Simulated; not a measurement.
**CdS: density, localisation and related maps**

```cif
data_structure
_symmetry_space_group_name_H-M 'P 1'
_symmetry_Int_Tables_number 1
_cell_length_a 5.4949
_cell_length_b 5.4949
_cell_length_c 5.4949
_cell_angle_alpha 90.000
_cell_angle_beta 89.999
_cell_angle_gamma 90.000
_cell_volume 165.91
loop_
_atom_site_label
_atom_site_type_symbol
_atom_site_fract_x
_atom_site_fract_y
_atom_site_fract_z
_atom_site_occupancy
Cd1 Cd 0.50004 0.50000 0.99996 1
Cd2 Cd 0.00004 0.50000 0.49996 1
Cd3 Cd 0.99996 0.00000 0.00004 1
Cd4 Cd 0.49996 0.00000 0.50004 1
S1 S 0.49999 0.00000 0.00001 1
S2 S 0.99999 0.00000 0.50001 1
S3 S 0.00001 0.50000 0.99999 1
S4 S 0.50001 0.50000 0.49999 1
```

Space group Fm-3m; a structure taken from a database or generated by program, which may or may not match a known phase.

These are results of DFT PBE, scalar-relativistic, plane waves, PAW, not measurements.

In a PAW calculation such maps are meaningful between the atoms, not at the nuclei.

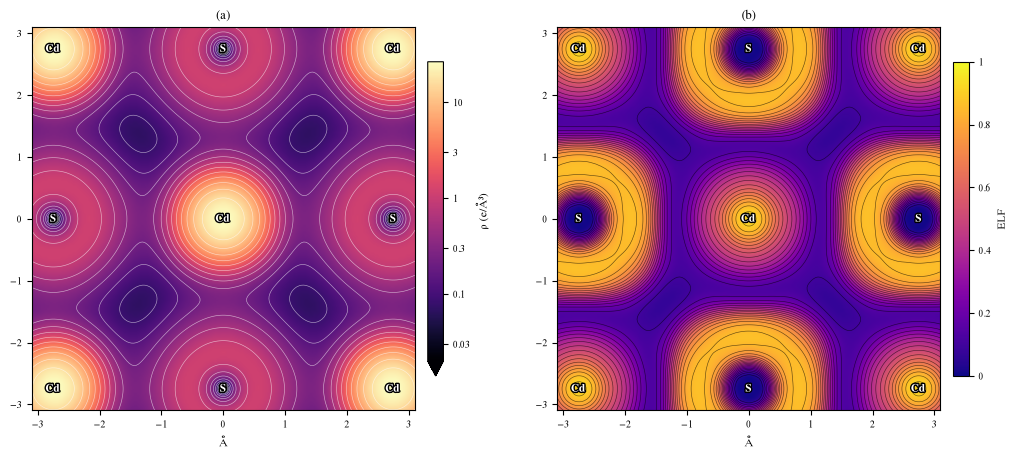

Figure 1. (a) valence charge density (pseudo); (b) ELF on the (010) plane of the conventional cell.

### Read the bonding off the picture.

- The plane passes through Cd and S nuclei.
- Cd–S (2.75 Å): ρ is about 0.27 e/Å³ halfway; the ELF peaks at about 0.85 in the valence shell of S, 0.8 Å from its nucleus, and drops to about 0.15 between the two atoms.
- Between the atoms the lowest density in this plane is 0.07 e/Å³.
- The features right at Cd lie inside the PAW spheres, where the map follows smoothed inner orbitals and isn't to be read closely.

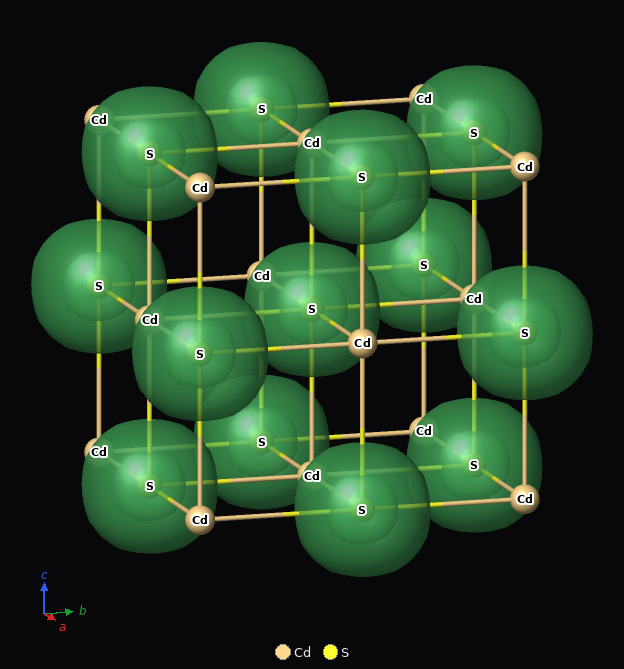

Figure 2. Isosurface of the ELF at 0.75 (green), seen slightly off an axis. Only the valence region is drawn (cores and ρ < 0.01 e/Å³ removed). Sticks mark near contacts.

### What do the ELF domains correspond to?

At this value the surface marks out four regions wrapped around S (the valence shell of each), counted in one cell of 8 atoms. Regions shared between cells count once.

### Does the calculation make it a metal, or give it a gap?

It is gapped, with a Kohn–Sham gap of 0.26 eV on the k-point mesh, an upper bound to the gap of this method.

Timing: a run of the PBE cell relaxation behind this (4 atoms in its input) took 5.7 min on one thread of Intel Xeon at 2.5 GHz (Skylake/Cascade Lake), with a peak memory of 0.62 GiB. Command: `dft run input.yaml --threads 1 --pin off --max-ram 2560MiB --backend cpu --events-out ev --progress --plain --runs-dir out`. The host was shared with other jobs. The program was a development build.
